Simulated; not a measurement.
TiO$_{2}$: band-structure calculation (part 2 of 2)

TiO$_{2}$ (Pbcn, 12 atoms in the cell); DFT PBE+U, scalar-relativistic, plane waves, PAW, Ueff = 4 eV on Ti d, spin-polarised; cutoff 420 eV, 6×4×6 k-mesh, Gaussian smearing of 0.02 eV, collinear spins. The structure derives from an entry of the Crystallography Open Database.

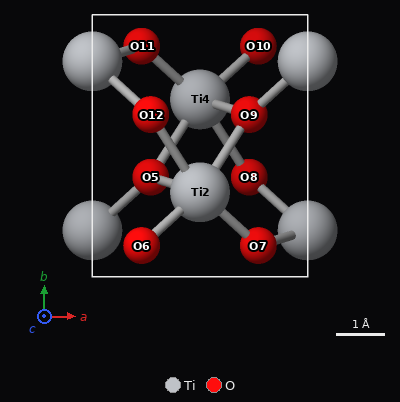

Fig. 1: The structure (ball-and-stick view of the cell of the calculation, along the c axis; atoms are numbered from 1 in the order of the input).

Output, continued:
```
  k-point 0 ↑: bands = ["-48.4660", "-48.4463", "-48.4404", "-48.4345", "-24.8190", "-24.7672", "-24.7188", "-24.6845", "-24.6780", "-24.6711", "-24.6673", "-24.6217", "-24.6070", "-24.5712", "-24.5678", "-24.5526", "-8.8007", "-7.4661", "-7.4534", "-7.2490", "-7.1456", "-7.0962", "-7.0620", "-6.9631", "4.1113", "4.3395", "4.7261", "4.7923", "5.1860", "5.1939", "5.3158", "5.6325", "5.9394", "6.0081", "6.4713", "6.5137", "6.6952", "6.7406", "6.7869", "7.3245", "7.3664", "7.4353", "8.1267", "8.4263", "8.4797", "8.6296", "8.9904", "9.0023", "12.1116", "12.1164", "12.2096", "12.2866", "12.2923", "12.7258", "12.7376", "12.9898", "13.1804", "13.2162", "13.5639", "13.7396", "14.0424", "14.4686", "14.7880", "15.2360", "15.2977", "15.4005", "15.7075", "16.0787", "16.8273", "21.1285", "21.7378", "21.8202", "22.1780", "22.5488", "23.2662", "24.6081", "24.6753", "24.8219"]
  k-point 1 ↑: bands = ["-48.4640", "-48.4457", "-48.4408", "-48.4366", "-24.8045", "-24.7790", "-24.7274", "-24.7094", "-24.6661", "-24.6550", "-24.6403", "-24.6169", "-24.6098", "-24.5819", "-24.5807", "-24.5566", "-8.7069", "-7.5005", "-7.4493", "-7.2855", "-7.1219", "-7.1151", "-7.0857", "-6.9824", "4.1827", "4.5561", "4.7185", "4.7417", "4.8449", "5.2288", "5.4179", "5.5590", "5.9240", "6.0290", "6.4009", "6.6374", "6.7156", "6.9320", "6.9740", "7.0027", "7.2550", "7.8851", "7.9875", "8.1949", "8.3315", "8.6554", "8.8837", "8.9748", "12.1862", "12.1964", "12.2207", "12.2444", "12.4168", "12.6476", "12.8597", "12.9529", "13.2657", "13.2716", "13.5411", "13.7772", "14.0230", "14.2322", "14.5576", "15.3433", "15.4802", "15.4846", "15.5772", "16.0058", "17.1366", "21.1905", "21.4947", "21.6935", "22.1396", "23.0361", "23.0565", "24.0127", "24.8671", "24.9656"]
  k-point 2 ↑: bands = ["-48.4585", "-48.4445", "-48.4424", "-48.4417", "-24.7930", "-24.7668", "-24.7650", "-24.6889", "-24.6655", "-24.6290", "-24.6188", "-24.6169", "-24.6122", "-24.6064", "-24.6003", "-24.5674", "-8.4450", "-7.7066", "-7.4325", "-7.3452", "-7.1629", "-7.0751", "-7.0656", "-7.0365", "4.2824", "4.3692", "4.7602", "4.9545", "5.0482", "5.2042", "5.3563", "5.5375", "5.8355", "6.1864", "6.3577", "6.4244", "6.7690", "6.8751", "7.0615", "7.1774", "7.2980", "7.5041", "7.8900", "8.1573", "8.3374", "8.7098", "8.7535", "8.8758", "12.0729", "12.1426", "12.3551", "12.4041", "12.7272", "12.7521", "12.9041", "13.0493", "13.3410", "13.3421", "13.3645", "13.7149", "13.9743", "14.1623", "14.1913", "15.0165", "15.4872", "15.7579", "15.8201", "15.8202", "17.9751", "20.2143", "21.4955", "21.9326", "22.4229", "22.7886", "23.4052", "23.8109", "24.5234", "24.7933"]
  k-point 47 ↓: bands = ["-48.4443", "-48.4443", "-48.4443", "-48.4443", "-24.7810", "-24.7810", "-24.7810", "-24.7810", "-24.6256", "-24.6256", "-24.6256", "-24.6256", "-24.5781", "-24.5781", "-24.5781", "-24.5781", "-7.6499", "-7.6499", "-7.6499", "-7.6499", "-7.1795", "-7.1795", "-7.1795", "-7.1795", "4.6227", "4.6227", "4.6227", "4.6227", "5.2109", "5.2109", "5.2109", "5.2109", "6.2954", "6.2954", "6.2954", "6.2954", "7.1903", "7.1903", "7.1903", "7.1903", "7.7866", "7.7866", "7.7866", "7.7866", "8.2348", "8.2348", "8.2348", "8.2348", "12.3793", "12.3793", "12.3793", "12.3793", "12.7800", "12.7800", "12.7800", "12.7800", "13.1549", "13.1549", "13.1549", "13.1549", "14.5624", "14.5624", "14.5624", "14.5624", "15.7153", "15.7153", "15.7153", "15.7153", "20.9099", "20.9099", "20.9099", "20.9099", "22.7670", "22.7670", "22.7670", "22.7670", "24.8708", "24.8708"]
Occupation matrices written to [file]
--- Löwdin populations: 12 sites ---
  site symbol       q [e]    m [muB]
     0     Ti     10.4816     0.0000
     1     Ti     10.4816     0.0000
     2     Ti     10.4816     0.0000
     3     Ti     10.4816     0.0000
     4      O      6.7127    -0.0000
     5      O      6.7127    -0.0000
     6      O      6.7127    -0.0000
     7      O      6.7127    -0.0000
     8      O      6.7127    -0.0000
     9      O      6.7127    -0.0000
    10      O      6.7127    -0.0000
    11      O      6.7127    -0.0000
  spilling = 0.003870 (of n_electrons = 96.000000)
```

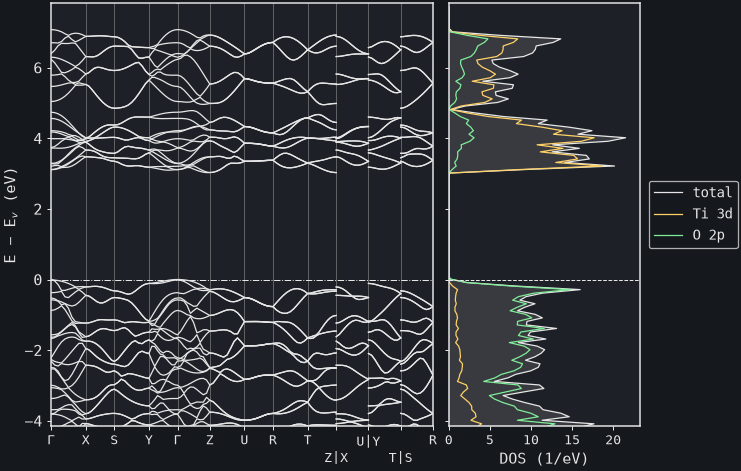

Fig. 2: Band structure along Γ–X–S–Y–Γ–Z–U–R–T–Z|X–U|Y–T|S–R and density of states (projected on Löwdin-orthogonalised atomic shells), with energies from the valence-band top. There is a gap of 3.03 eV on this path, indirect, from Γ to Z.

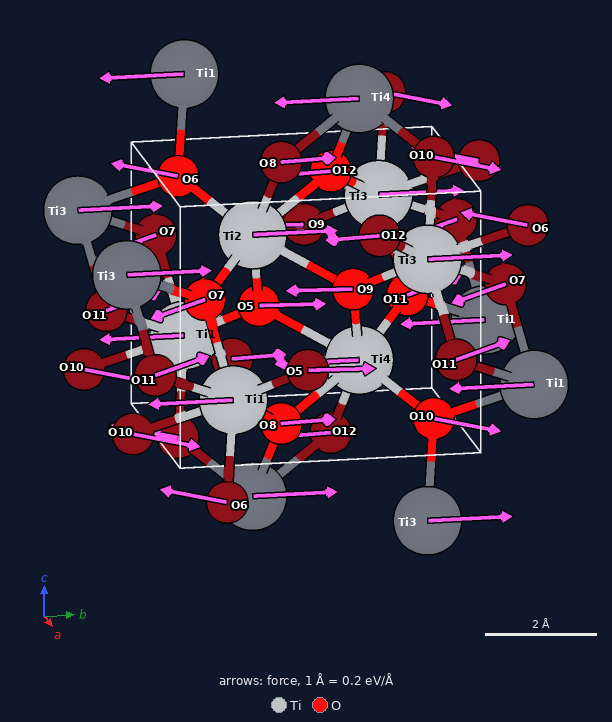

Fig. 3: Forces on the atoms as pink arrows (ball-and-stick view of the cell of the calculation, seen slightly off an axis; neighbours outside the cell are drawn fainter; atoms are numbered from 1 in the order of the input). The largest act on all 4 Ti atoms (0.32 eV/Å); all 8 O atoms (0.27 eV/Å). The geometry is not a stationary point of this energy.

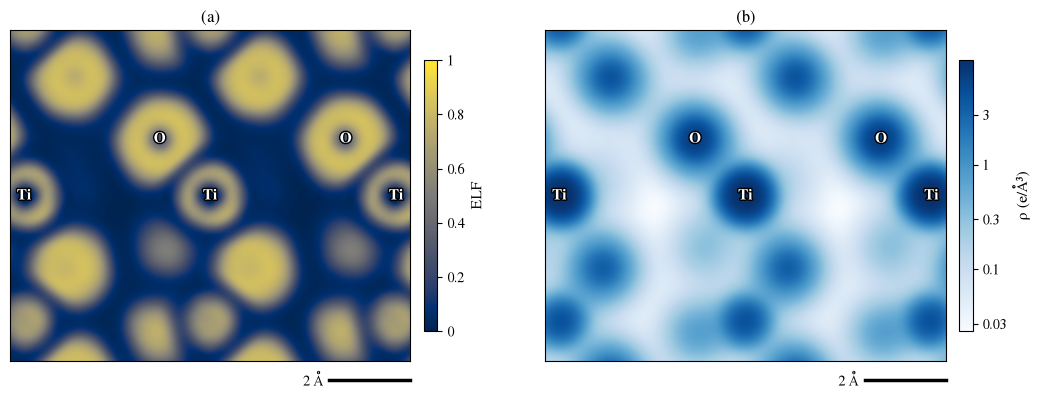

Fig. 4: (a) ELF; (b) valence electron density on the (011) plane of the conventional cell. Atoms in the plane: Ti and O. Ti–O (1.88 Å): ρ at the midpoint is about 0.88 e/Å³; the ELF is about 0.25 at the midpoint. Away from the nuclei the density in this plane falls to 0.03 e/Å³ at its lowest. The strong features right at Ti lie inside the PAW spheres (semicore, d or f shells) and say nothing about bonding. The fields are those of the smooth PAW valence density.

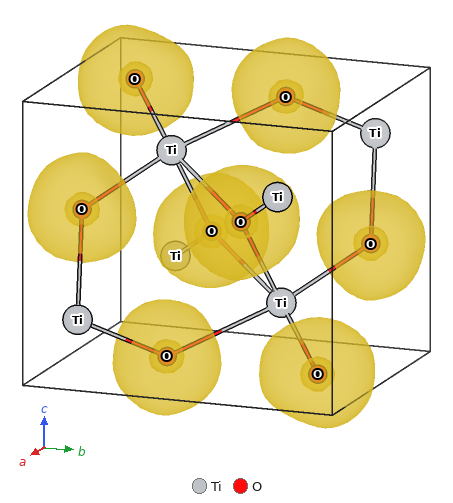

Fig. 5: Isosurface of the electron localisation function at 0.6 (yellow), seen slightly off an axis. Core shells and regions of very low density are left out. Sticks mark near contacts. The outline is the cell set on symmetry axes. Values along some short contacts: Ti–O (1.88 Å): the ELF is about 0.25 at the midpoint. Ti–O (1.96 Å): the ELF is about 0.25 at the midpoint.

The run was set up as follows.

The input:
```yaml
crystal:
  lattice:
    - [4.5785777549, 0.0, 0.0]
    - [0.0, 5.5732490131, 0.0]
    - [0.0, 0.0, 4.9240090749]
  atoms:
    - { symbol: Ti, position: [0.0, 0.1772768973, 0.25], spin: 1.0 }
    - { symbol: Ti, position: [0.5, 0.3227231027, 0.75], spin: 1.0 }
    - { symbol: Ti, position: [0.0, 0.8227231027, 0.75], spin: 1.0 }
    - { symbol: Ti, position: [0.5, 0.6772768973, 0.25], spin: 1.0 }
    - { symbol: O, position: [0.2711338476, 0.3805140688, 0.4190141064] }
    - { symbol: O, position: [0.2288661524, 0.1194859312, 0.9190141064] }
    - { symbol: O, position: [0.7711338476, 0.1194859312, 0.5809858936] }
    - { symbol: O, position: [0.7288661524, 0.3805140688, 0.0809858936] }
    - { symbol: O, position: [0.7288661524, 0.6194859312, 0.5809858936] }
    - { symbol: O, position: [0.7711338476, 0.8805140688, 0.0809858936] }
    - { symbol: O, position: [0.2288661524, 0.8805140688, 0.4190141064] }
    - { symbol: O, position: [0.2711338476, 0.6194859312, 0.9190141064] }
basis:
  ecutwfc: 420
kpoints:
  mp_grid: { grid: [6, 4, 6] }
  band_path:
    path:
      - [[0.0, 0.0, 0.0], [0.5, 0.0, 0.0], [0.5, 0.5, 0.0], [0.0, 0.5, 0.0], [0.0, 0.0, 0.0], [0.0, 0.0, 0.5], [0.5, 0.0, 0.5], [0.5, 0.5, 0.5], [0.0, 0.5, 0.5], [0.0, 0.0, 0.5]]
      - [[0.5, 0.0, 0.0], [0.5, 0.0, 0.5]]
      - [[0.0, 0.5, 0.0], [0.0, 0.5, 0.5]]
      - [[0.5, 0.5, 0.0], [0.5, 0.5, 0.5]]
    npoints: 10
hamiltonian:
  xc: pbe
  hubbard: { sites: [{ species: Ti, l: d, u_eff: 4.0 }] }
scf:
  occupations: { method: gaussian, width: 0.02 }
  n_extra_bands: 30
output:
  forces: true
  stress: true
  eigenvalues: true
  populations: true
  dos: { projected: true, de: 0.02, nscf_kmesh: { grid: [9, 6, 9] } }
  bader: false
  write_density: true
  write_potential: true
  elf: true
  volumetric_format: npy
magnetization:
  spin_polarized: true
```

Run as:
```bash
dft run input.yaml --threads 2 --pin off --max-ram 5120MiB --backend cpu --events-out ev --progress --plain --runs-dir out
```

Key numbers:

```tsv
quantity	value
outcome	converged
space group (tolerance 0.01 Å)	Pbcn (60)
electrons treated	96
free energy	−14541.3880 eV
Fermi energy	10.516 eV
gap on the k-point mesh	3.03 eV
gap on the band path	3.03 eV
net moment of the cell	0.00 μB
integrated absolute moment	0.00 μB
pressure	3.48 GPa
largest force (length of the vector)	0.325 eV/Å
hardware	2 threads of Intel Xeon @ 2.50GHz (Skylake/Cascade Lake), 189 GiB of memory available, shared host
wall time	4.6 min (CPU time 8.3 min)
peak memory	1.7 GiB
```

Notes:

The electronic state found may not be the lowest one. Warnings of the run: starting moments were lost or changed.
